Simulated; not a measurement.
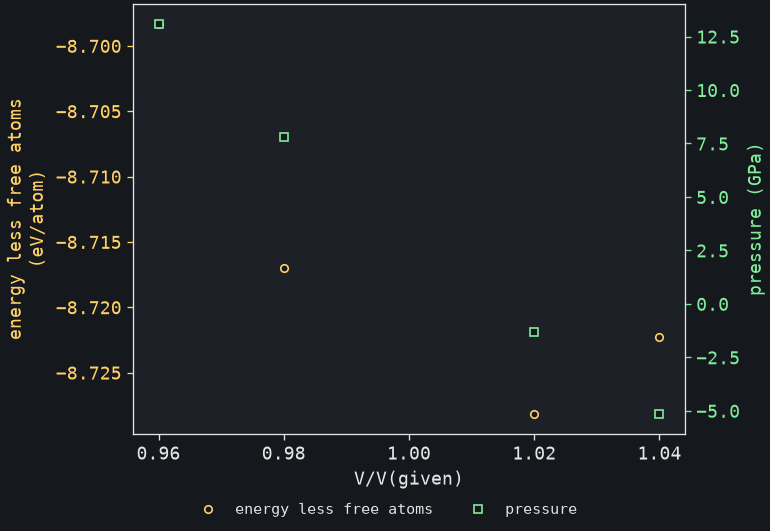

The figure shows the energy less free atoms and pressure against V/V(given) for TiRu, space group Pm-3m (No. 221).

Starting cell:
```cif
data_structure
_symmetry_space_group_name_H-M 'P 1'
_symmetry_Int_Tables_number 1
_cell_length_a 3.0670
_cell_length_b 3.0670
_cell_length_c 3.0670
_cell_angle_alpha 90.000
_cell_angle_beta 90.000
_cell_angle_gamma 90.000
_cell_volume 28.85
loop_
_atom_site_label
_atom_site_type_symbol
_atom_site_fract_x
_atom_site_fract_y
_atom_site_fract_z
_atom_site_occupancy
Ti1 Ti 0.50000 0.50000 0.50000 1
Ru1 Ru 0.00000 0.00000 0.00000 1
```

Method: periodic Kohn-Sham DFT of a crystal at fixed atoms, scaled to the stated factor times the given cell; pressure positive in compression, energy less spherical unpolarised free atoms. Level: PBE.

method all-electron LAPW; relativity scalar; k mesh 13×13×13; occupations Fermi–Dirac; smearing width 0.08 eV; basis error target 0.5 (meV/atom); nucleus Gaussian.

V(given) is 14.42 Å³/atom.

The point at V/V(given) 1.00 is left out of the plot. What does the calculation give there?

```tsv
V/V(given)	energy less free atoms (eV/atom)	pressure (GPa)
1.00	-8.7267	3.0
```

Time and hardware: 5 timed runs behind this (inputs of 2 atoms) needed 7.1 to 12 s of wall time each (median 9 s), on one thread (processor not recorded). The program was a development build.
